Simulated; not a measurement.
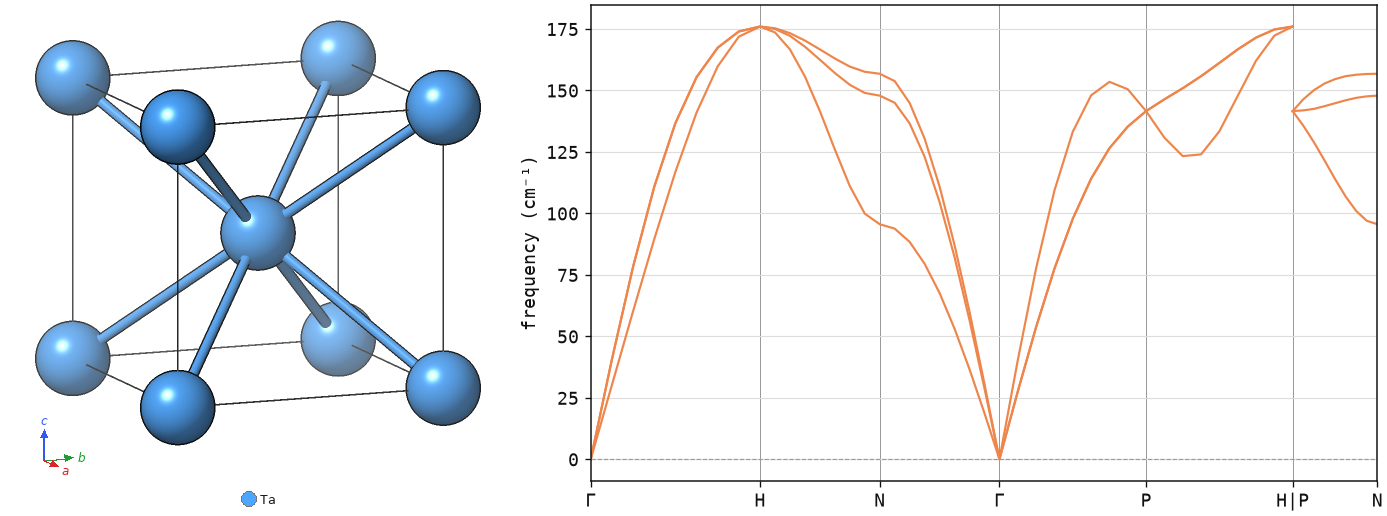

The picture above shows the phonon dispersion along Γ–H–N–Γ–P–H|P–N for Ta, space group Im-3m (No. 229). Imaginary frequencies are drawn as negative. The conventional cell is drawn beside the plot.

The given structure:
```xyz
1
Lattice="-1.6308 1.6308 1.6308 1.6308 -1.6308 1.6308 1.6308 1.6308 -1.6308" Properties=species:S:1:pos:R:3 pbc="T T T"
Ta    0.0000    0.0000    0.0000
```

Calculation: harmonic phonon frequencies at points of high symmetry, interpolated from the force constants of a q mesh with the long-range term in polar insulators, imaginary frequencies are negative; plane waves with PAW datasets, Γ-centred k mesh. Level: PBEsol, no spin polarisation.

wave cutoff 420 eV; k mesh 20×20×20; occupations Fermi–Dirac; smearing width 0.15 eV; volume relative to the relaxed cell 0.98; phonon method linear response; q mesh 2×2×2.

This calculation gives: highest frequency on the path 176.0 cm⁻¹ and lowest frequency at P 141.6 cm⁻¹.

Now the cell is expanded by 4.1 % in volume, to 18.06 Å³/atom. How do these quantities change?

The highest frequency on the path falls from 176.0 to 163.7 cm⁻¹ (−7.0 %) and the lowest frequency at P falls from 141.6 to 131.4 cm⁻¹ (−7.2 %). The shift of the highest frequency on the path amounts to a Grüneisen parameter of 1.81.

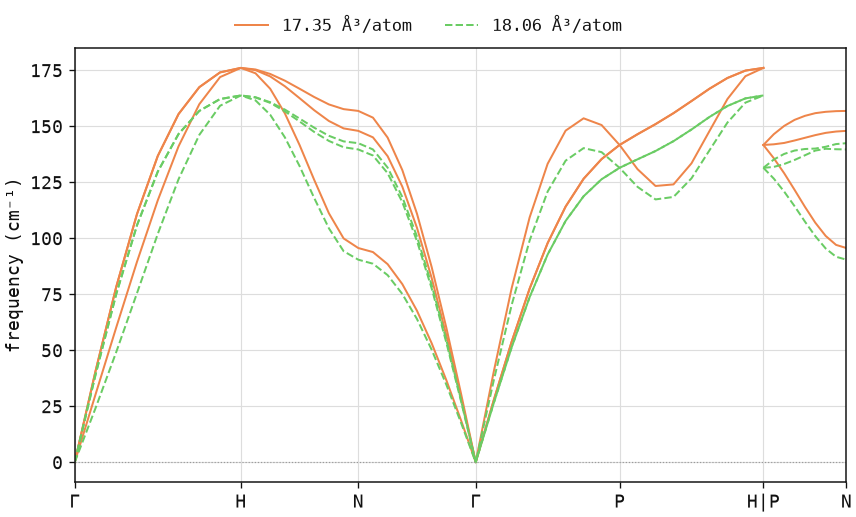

The two results together.

For both, limits of the calculation: levels loosely converged; metal sensitive to the k mesh.

Time and hardware: of two timed runs behind this (PBEsol phonon), the shorter took 33 s of wall time and the longer 34 s, on one thread of AMD EPYC 9R45 (Zen 5). Launch command: `dft run input.yaml --threads 1 --pin off --max-ram 3072MiB --backend cpu --events-out ev --progress --plain --runs-dir out`. The hosts were shared, and the program was a development build.
